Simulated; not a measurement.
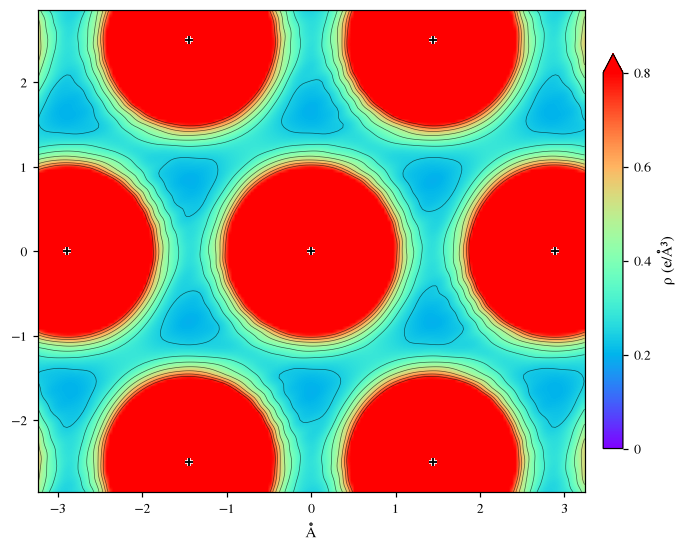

The valence charge density (pseudo) on a plane through atoms (crosses mark nuclei in the plane).

Level of theory: DFT PBEsol, scalar-relativistic, plane waves, PAW.

Candidates:
A. Al, a = 2.85 Å, b = 4.94 Å, c = 5.44 Å, α = 116.97°, β = 105.18°, γ = 90.00°. Space group P6₃/mmc; a cell that goes back to a database of computed crystals (as listed there, or changed since), not necessarily the ambient phase.
B. Au, a = 5.78 Å, b = 5.78 Å, c = 5.78 Å, α = 60.00°, β = 60.00°, γ = 60.00°. Space group Fm-3m.

**Which candidate gave the map?**

Candidate B: Au on the (001) plane of the calculation cell, which holds Au. Au–Au (2.89 Å): the density is about 0.28 e/Å³ at the midpoint.

Of two timed runs behind this (PBEsol single point; inputs of 4 to 8 atoms), the shorter needed 56 s of wall time and the longer 2.1 min, on 1 to 2 threads of AMD EPYC (Zen 3). The hosts were shared with other jobs. The program was a development build.
